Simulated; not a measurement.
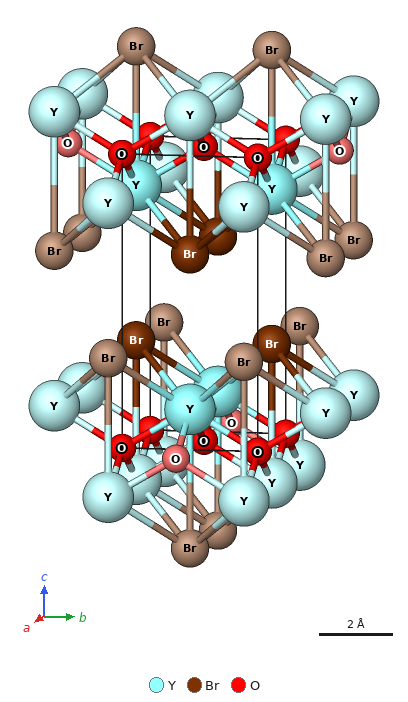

The structure as given in the input (ball-and-stick view of the cell of the calculation, seen slightly off an axis; neighbours outside the cell are drawn fainter). An atom can appear more than once, as a periodic image.

# Band-structure calculation, with input and output: YBrO (part 1 of 2)

YBrO (P4/nmm, 6 atoms in the cell), computed with DFT, r2SCAN0, plane waves, PAW, no spin polarisation.

The structure derives from a Materials Project entry. The geometry comes from this level: r2scan-rvv10. Figures and captions count atoms from 1; the log counts them from 0 in places.

**The program's output**
```
Warning: output.stress: scf.convergence.dr2_threshold = 1e-7 eV (the SCF's general default) is looser than the 6e-10 eV advised for a printed stress (1e-10 eV for each atom of the cell: 6). What an SCF threshold leaves in a stress goes as its square root, and in the free energy as the threshold itself, and one threshold admits the most on a small cell: of the crystals measured, under no hybrid functional and no lock of the moments, on runs that ended without the residual-converged pass, on stresses that held no estimate of that error, the worst erred by over 100 MPa in a component at 1e-7 eV an atom and by under 5 at 1e-10. Set scf.convergence.dr2_threshold to 6e-10 eV or tighter. The threshold is an SCF's pass mark: one that does not reach it within its budget of iterations ends unconverged, or closes short of it on a stop that the run arms, and scf.convergence.dr2_threshold's page says what that costs each kind of run
Warning: output.stress: scf.exx.energy_threshold = 1e-6 eV is looser than the 6e-8 eV advised for a stress under a hybrid functional (1e-8 eV for each atom of the cell: 6). Every SCF of the exchange loop can meet its threshold on dr2 while the loop round them stops early: no threshold on dr2 bounds what that leaves in the stress. Set scf.exx.energy_threshold to 6e-8 eV or tighter. The threshold is the loop's pass mark: a loop that does not reach it within its budget of cycles ends unconverged, and scf.exx.energy_threshold's page has the law
scf.n_extra_bands = 5 over 24 filled bands (N_el = 48.0): the run solves 29 bands
Engine: dft, aarch64-unknown-linux-gnu
Pseudopotentials: kind: paw
Pseudopotential: Y, paw, valence charge 11, recommended cutoff 500 eV (meta_gga), Y.paw
Pseudopotential: Br, paw, valence charge 7, recommended cutoff 500 eV (meta_gga), Br.paw
Pseudopotential: O, paw, valence charge 6, recommended cutoff 500 eV (meta_gga), O.paw
Functional definition: r2SCAN0
  parameter a = 0.25
  parameter k0 = 0.174
  parameter k1 = 0.065
  parameter a1 = 4.9479
  exchange = (1 - a)*r2scan_x(k0 = k0, k1 = k1, a1 = a1) + a*exact_x
  correlation = r2scan_c
davidson cushion auto → on  (no smearing: the cushion is to keep the highest requested band from converging to the state above it; pin scf.eigensolver.cushion to override)
Crystal: 6 atoms, lattice volume = 120.563 Å³
Basis set: ecut = 500 eV, 3037 PW (Γ), exchange–correlation on 120×120×240 points (64 copies of the dense FFT grid, shifted against one another)
Bands: 29, of which v1, the nominal top of the filled ones, is band 24 counted from 1 (23 counted from 0)
Symmetry: 16 space group operations
Space group: P4/nmm (ITA 129), of the structure as read, at distance tolerance 4.9e-5 Å
k-points: 12 of 32
Non-local potential: Y, projectors of the file, l = 0: 3, l = 1: 2, l = 2: 2, l = 3: 1
Non-local potential: Br, projectors of the file, l = 0: 2, l = 1: 2, l = 2: 2
Non-local potential: O, projectors of the file, l = 0: 2, l = 1: 2, l = 2: 1
PAW form: soft (Blöchl's): semilocal exchange-correlation on the pseudo side does not see the compensation charge
PAW frozen core: Y, regenerated for the run's functional, and the local potential with it (the file was generated under x = pbe(κ = 0.804, μ = 0.2195149727645171), c = pbe(β = 0.06672455060314922))
PAW frozen core: Br, regenerated for the run's functional, and the local potential with it (the file was generated under x = pbe(κ = 0.804, μ = 0.2195149727645171), c = pbe(β = 0.06672455060314922))
PAW frozen core: O, regenerated for the run's functional, and the local potential with it (the file was generated under x = pbe(κ = 0.804, μ = 0.2195149727645171), c = pbe(β = 0.06672455060314922))
PAW one-centre angular grid: Y, 590 points (default); XC on 160 Gauss nodes
PAW one-centre angular grid: Br, 302 points (default); XC on 160 Gauss nodes
PAW one-centre angular grid: O, 302 points (default); XC on 160 Gauss nodes
Initial density: superposition of atomic densities (neutral atoms: chi_scale 0, normalization atom), corrected by the library's trained network
Initial wavefunctions: pseudopotential atomic-orbital guess
Functional: x = r2scan, c = r2scan; τ floored in thin density (d = 2e-4 eV/Å³), warm-up for x = 0.75 r2scan + 0.25 exact, c = r2scan; τ floored in thin density (d = 2e-4 eV/Å³)
SCF iter   1: F=—  HF=-14456.413476 eV  |F-HF|=—  |Δ(HF+E_count)|=         —  Δρ=8.16e-3  dr2=1.09e-1  dr2_τ=1.91e-1  ethr=1.77e-3  ⟨swp⟩=7.5  Hψ=1592  notcnv=0
preconditioner: auto → none  [insulator: Δε(μ)=5.089 eV  Ē_g=15.837 eV  n_scr=30 (ndim 8)  ℏωp=22.4 eV  f_vac=0.007]
SCF iter   2: F=—  HF=-14456.532351 eV  |F-HF|=—  |Δ(HF+E_count)|=   1.19e-1  Δρ=5.93e-3  dr2=2.20e-2  dr2_τ=7.66e-3  ethr=2.27e-4  ⟨swp⟩=4.3  Hψ=1098  notcnv=0
SCF iter   3: F=—  HF=-14456.528365 eV  |F-HF|=—  |Δ(HF+E_count)|=   3.99e-3  Δρ=1.92e-3  dr2=3.02e-3  dr2_τ=3.05e-4  ethr=4.57e-5  ⟨swp⟩=3.7  Hψ=946  notcnv=0
SCF iter   4: F=-14456.527578 eV  HF=-14456.528287 eV  |F-HF|=7.09e-4  |Δ(HF+E_count)|=   7.80e-5  Δρ=8.88e-4  dr2=1.03e-3  dr2_τ=8.83e-5  ethr=6.30e-6  ⟨swp⟩=3.9  Hψ=960  notcnv=0
SCF 1 stopped early in 4 iterations: F = -14456.527578 eV  dr2 = 1.03e-3
  greatest PAW one-centre occupation: 0.996 electrons in one spin orbital (limit 2), on the Y atom at site 1 (counted from 0), in its partial waves of l = 0
Initial density: handed on by an earlier stage of this run
Initial wavefunctions: those handed on with the density
Functional: x = 0.75 r2scan + 0.25 exact, c = r2scan; τ floored in thin density (d = 2e-4 eV/Å³)
Frozen-core exchange: fock
SCF iter   1: F=—  HF=-14454.166615 eV  |F-HF|=—  |Δ(HF+E_count)|=         —  Δρ=4.73e-3  dr2=3.99e-2  dr2_τ=5.34e-3  ethr=2.14e-5  ⟨swp⟩=6.6  Hψ=1544  notcnv=0
preconditioner: auto → none  [insulator: Δε(μ)=6.787 eV  Ē_g=13.822 eV  n_scr=30 (ndim 8)  ℏωp=19.1 eV  f_vac=0.010]
SCF iter   2: F=—  HF=-14454.151397 eV  |F-HF|=—  |Δ(HF+E_count)|=   1.52e-2  Δρ=1.29e-3  dr2=2.73e-3  dr2_τ=3.15e-4  ethr=2.14e-5  ⟨swp⟩=4.0  Hψ=1133  notcnv=0
SCF iter   3: F=—  HF=-14454.165587 eV  |F-HF|=—  |Δ(HF+E_count)|=   1.42e-2  Δρ=1.14e-3  dr2=2.27e-3  dr2_τ=1.22e-4  ethr=3.01e-6  ⟨swp⟩=4.1  Hψ=1180  notcnv=0
SCF iter   4: F=—  HF=-14454.164913 eV  |F-HF|=—  |Δ(HF+E_count)|=   6.74e-4  Δρ=4.12e-4  dr2=2.55e-4  dr2_τ=2.70e-5  ethr=3.01e-6  ⟨swp⟩=4.0  Hψ=1039  notcnv=0
iter 5 solved again at ethr=2.15e-8 eV; its pass at ethr=4.60e-7 eV (dr2=1.03e-5 eV) is discarded
SCF iter   5: F=—  HF=-14454.164859 eV  |F-HF|=—  |Δ(HF+E_count)|=   5.34e-5  Δρ=1.34e-4  dr2=4.26e-5  dr2_τ=1.59e-6  ethr=2.15e-8  ⟨swp⟩=3.1  Hψ=1745  notcnv=0
SCF iter   6: F=—  HF=-14454.165246 eV  |F-HF|=—  |Δ(HF+E_count)|=   3.87e-4  Δρ=1.51e-4  dr2=4.04e-5  dr2_τ=1.89e-6  ethr=2.15e-8  ⟨swp⟩=5.1  Hψ=1332  notcnv=0
SCF iter   7: F=-14454.165234 eV  HF=-14454.165235 eV  |F-HF|=7.24e-7  |Δ(HF+E_count)|=   1.16e-5  Δρ=2.85e-5  dr2=1.47e-6  dr2_τ=4.81e-8  ethr=2.15e-8  ⟨swp⟩=4.2  Hψ=1060  notcnv=0
SCF 2 stopped early in 7 iterations: F = -14454.165234 eV  dr2 = 1.47e-6
  Residual-converged pass: ⟨swp⟩=4.0  Hψ=1107  notcnv=0  max |occ|·‖R‖ = 6.7e-6 eV (tolerance 6.7e-6 eV)  dr2=1.46e-6  dr2_τ=4.83e-8  dr2_onsite=5.75e-8  max |Δocc| = 0.0e0
  greatest PAW one-centre occupation: 0.997 electrons in one spin orbital (limit 2), on the Y atom at site 1 (counted from 0), in its partial waves of l = 0
hybrid outer 1: dexx = +1.743e-2 eV, tail = 3.29e-5 eV
Frozen-core exchange: fock
SCF iter   1: F=—  HF=-14454.165810 eV  |F-HF|=—  |Δ(HF+E_count)|=         —  Δρ=4.93e-5  dr2=2.29e-6  dr2_τ=1.03e-6  ethr=3.42e-7  ⟨swp⟩=3.9  Hψ=977  notcnv=0
preconditioner: auto → none  [insulator: Δε(μ)=6.706 eV  Ē_g=13.711 eV  n_scr=30 (ndim 8)  ℏωp=19.1 eV  f_vac=0.011]
SCF iter   2: F=—  HF=-14454.165809 eV  |F-HF|=—  |Δ(HF+E_count)|=   3.87e-7  Δρ=1.72e-5  dr2=1.69e-7  dr2_τ=1.75e-8  ethr=3.84e-9  ⟨swp⟩=4.1  Hψ=1011  notcnv=0
SCF iter   3: F=—  HF=-14454.165810 eV  |F-HF|=—  |Δ(HF+E_count)|=   5.23e-7  Δρ=6.03e-6  dr2=2.99e-8  dr2_τ=4.13e-9  ethr=1.98e-10  ⟨swp⟩=5.8  Hψ=1242  notcnv=0  defer=3
SCF iter   4: F=—  HF=-14454.165810 eV  |F-HF|=—  |Δ(HF+E_count)|=   5.45e-9  Δρ=9.07e-7  dr2=2.83e-9  dr2_τ=1.74e-10  ethr=5.14e-11  ⟨swp⟩=4.0  Hψ=909  notcnv=0
SCF iter   5: F=-14454.165810 eV  HF=-14454.165810 eV  |F-HF|=6.38e-10  |Δ(HF+E_count)|=   2.07e-8  Δρ=1.04e-6  dr2=1.12e-9  dr2_τ=5.15e-11  ethr=1.57e-12  ⟨swp⟩=6.5  Hψ=1389  notcnv=0  defer=18
SCF 3 converged in 5 iterations: F = -14454.165810 eV  dr2 = 1.12e-9
  Residual-converged pass: ⟨swp⟩=2.4  Hψ=696  notcnv=0  max |occ|·‖R‖ = 7.3e-7 eV (tolerance 7.7e-7 eV)  dr2=1.12e-9  dr2_τ=5.16e-11  dr2_onsite=5.49e-11  max |Δocc| = 0.0e0
```

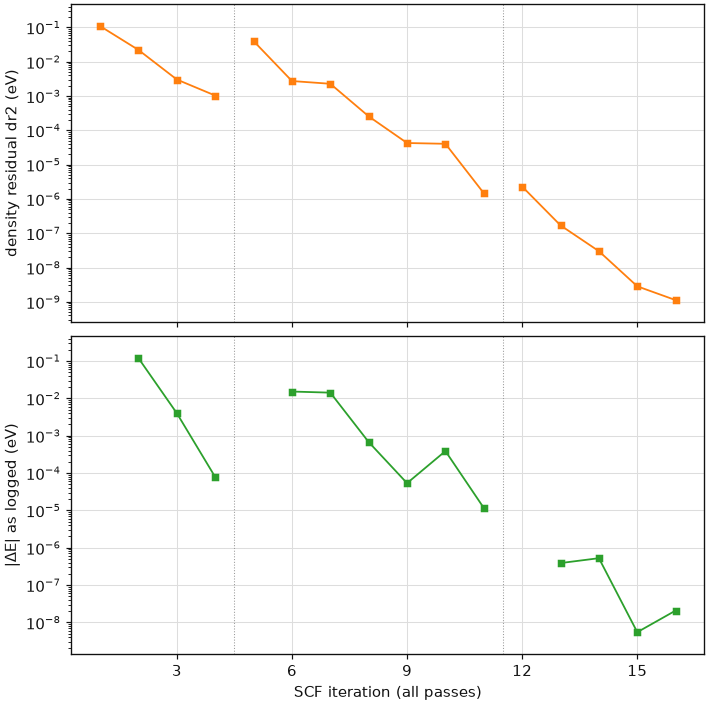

Convergence of the self-consistent field: density residual dr2 and size of the energy change against the SCF iteration. The run starts with a semilocal functional; after that each stretch between dotted lines is one SCF of the hybrid functional between two exact rebuilds of the exchange operator by the outer loop. Early passes are stopped at a loose threshold. The passes take 4, 7 and 5 iterations.

```
hybrid outer 2: dexx = +9.632e-7 eV, tail = 1.37e-8 eV, Δε = 2.08e-3 eV (about 4.19e-5 eV left of the loop's levels), ΔF = 1.96e-3 eV/Å (tail 3.56e-4)
the search or the solves at the SCF's close seem to have found levels that the self-consistency loop had missed (the run counts 1). By its estimate they hold under 1e-12 electrons; where the run keeps them, the occupations were computed again with them
NSCF: frozen V_eff on 6 k-points
hybrid SCF converged: 2 outer / 12 inner (+4 warm-up), last move |dexx| = 9.63e-7 eV, tail = 1.37e-8 eV
Stability not checked: this state was not tested for a lower state beside it, because the functional holds exact exchange (a hybrid, or Hartree-Fock), whose exchange loop this test does not read (fock_operator; see scf.lower_state_search)
Free energy (F): -14454.165810 eV
Frozen-core exchange: fock
Harris-Foulkes:  -14454.165810 eV  (|F-HF|=6.38e-10)
Internal energy: -14454.165810 eV  (E = F + TS)
E sigma→0 (E₀):  -14454.165810 eV
Fermi energy:    5.115490 eV
--- Per-component energies (eV) ---
  E_band       = -375.796000
  E_kinetic    = 1235.579117
  E_local      = -3622.316673  (includes V_loc(G=0)·N_el)
  E_nonlocal   = 331.963038
  E_hartree    = 1402.414188
  E_xc         = -762.871478
  E_vxc        = -677.508923  (∫ρ·V_xc dr)
  E_exx        = -140.840316  (= α·E_x^exact, valence–valence)
  E_paw        = -10627.899020  (= ΣΔE_a)
  E_vpaw       = -198.634041  (= ΣTr[D̂ρ^β])
  E_aug_tail   = 0.002116  (compensation charges beyond the density's cutoff)
  E_vtau       = 31.970720  (kinetic-family band-sum trace: ∫τ·v_τ [+ j·A + Jᵃ·Aᵃ] dr)
  E_ewald      = -2268.286110
  E_core_change = -1.910672  (= ΣΔE_core)
  E_smearing   = -0.000000  (= −TS)
  E_closure    = 0.000000  (closes the sum)
  Σ components = -14454.165810   (vs F -14454.165810, Δ=1.82e-12)
--- Forces (eV/Å), atoms counted from 1 ---
  atom   1  Y     -0.00000000     0.00000000    -0.23906371
  atom   2  Y     -0.00000000     0.00000000     0.23906371
  atom   3  Br     0.00000000     0.00000000     0.03862570
  atom   4  Br     0.00000000     0.00000000    -0.03862570
  atom   5  O     -0.00000000     0.00000000    -0.00000000
  atom   6  O     -0.00000000     0.00000000     0.00000000
  max |Σ_I F_I| component: 8.33e-17 eV/Å
--- Stress (GPa, compression-positive) ---
       -0.051427       0.000000       0.000000
        0.000000      -0.051427       0.000000
        0.000000       0.000000       0.029666
  P = ⅓ Tr σ = -0.0244 GPa (-0.244 kbar)
--- Band table (eV; the first three rows and the last of 12) ---
  k-point 0: bands = ["-38.7510", "-38.6606", "-18.0344", "-17.0227", "-17.0227", "-16.8725", "-16.7583", "-16.7583", "-13.3074", "-12.8195", "-9.7712", "-9.5087", "1.0002", "1.5472", "1.5472", "2.0145", "2.7251", "3.6851", "3.6851", "4.0776", "4.0776", "4.9490", "4.9490", "5.1155", "11.8207", "12.1597", "12.5019", "12.9151", "13.9794"]
  k-point 1: bands = ["-38.7510", "-38.6606", "-18.0337", "-17.0227", "-17.0227", "-16.8743", "-16.7583", "-16.7583", "-13.3074", "-12.8118", "-9.8570", "-9.4241", "0.7090", "1.5492", "1.5492", "2.0139", "3.5253", "3.5253", "3.9571", "4.0423", "4.5428", "4.5428", "4.6330", "4.6330", "12.2394", "12.2681", "12.6962", "12.9208", "14.2487"]
  k-point 2: bands = ["-38.7292", "-38.6652", "-18.0709", "-17.5081", "-16.9722", "-16.8783", "-16.8464", "-16.7847", "-12.8961", "-12.5683", "-9.6680", "-9.4290", "1.3186", "1.7478", "1.8404", "1.9304", "2.8244", "3.1833", "3.2782", "3.5726", "4.1859", "4.2305", "4.7695", "4.8323", "12.6573", "12.9282", "13.3415", "13.3545", "13.4860"]
  k-point 11: bands = ["-38.6714", "-38.6714", "-18.2354", "-18.2354", "-17.0458", "-17.0458", "-16.9293", "-16.9293", "-11.9756", "-11.9756", "-9.2875", "-9.2875", "1.0279", "1.0279", "2.1298", "2.1298", "2.9332", "2.9332", "3.6160", "3.6160", "3.8924", "3.8924", "4.1796", "4.1796", "12.5508", "12.5508", "13.7077", "13.7077", "13.8031"]
```

**File bands.tsv**
```
# k_distance	band_0	band_1	band_2	band_3	band_4	band_5	band_6	band_7	band_8	band_9	band_10	band_11	band_12	band_13	band_14	band_15	band_16	band_17	band_18	band_19	band_20	band_21	band_22	band_23	band_24	band_25	band_26	band_27	band_28
# fermi_ev = 5.115490
# lock_threshold_ev = 1e-6
# [0, 0, 0] at k_distance = 0.000000
# [0, 0.5, 0] at k_distance = 0.819602
# [0.5, 0.5, 0] at k_distance = 1.639203
# [0, 0, 0.5] at k_distance = 2.859887
# [0, 0.5, 0.5] at k_distance = 3.679488
# [0.5, 0.5, 0.5] at k_distance = 4.499090
# levels_relative_to = fermi_ev
# free_energy_ev = -14454.165810
# largest_residual_norms_ev = 8.643e-5 8.643e-5 2.697e-4 2.774e-4 2.019e-4 1.949e-4 1.996e-4 1.962e-4 2.290e-4 2.563e-4 1.025e-4 1.279e-4 1.240e-3 1.241e-3 1.293e-3 2.479e-3 1.985e-3 1.988e-3 1.247e-3 1.248e-3 6.735e-4 7.426e-4 8.319e-4 8.324e-4 1.277e-3 1.326e-3 1.370e-3 1.411e-3 1.775e-3
0.000000	-43.866492	-43.776097	-23.149886	-22.138199	-22.138199	-21.987962	-21.873801	-21.873801	-18.422901	-17.935021	-14.886670	-14.624213	-4.115312	-3.568308	-3.568308	-3.100955	-2.390368	-1.430389	-1.430389	-1.037914	-1.037914	-0.166540	-0.166540	0.000000	6.705233	7.044223	7.386422	7.799582	8.863954
0.819602	-43.804043	-43.804043	-23.133184	-23.133184	-22.003180	-22.003180	-21.981949	-21.981949	-17.593576	-17.593576	-14.547413	-14.547413	-3.565565	-3.565565	-2.795432	-2.795432	-2.757099	-2.757099	-1.622146	-1.622146	-0.998575	-0.998575	-0.591640	-0.591640	7.729905	7.729905	7.986926	7.986926	8.921293
1.639203	-43.786871	-43.786871	-23.350871	-23.350871	-22.161186	-22.161186	-22.044750	-22.044750	-17.091151	-17.091151	-14.404134	-14.404134	-4.045980	-4.045980	-2.883620	-2.883620	-2.416453	-2.416453	-1.353694	-1.353694	-1.223125	-1.223125	-1.007746	-1.007746	7.140853	7.140853	8.576542	8.576542	9.314472
```

The r2SCAN0 single point behind this (6 atoms in its input) took 57 s of wall time on 4 threads of Arm Neoverse V1, with a peak memory of 2.2 GiB. The command was `dft run input.yaml --threads 4 --pin off --max-ram 5529MiB --backend cpu --events-out ev --progress --plain --runs-dir out`. The host was shared with other jobs. The program was a development build.
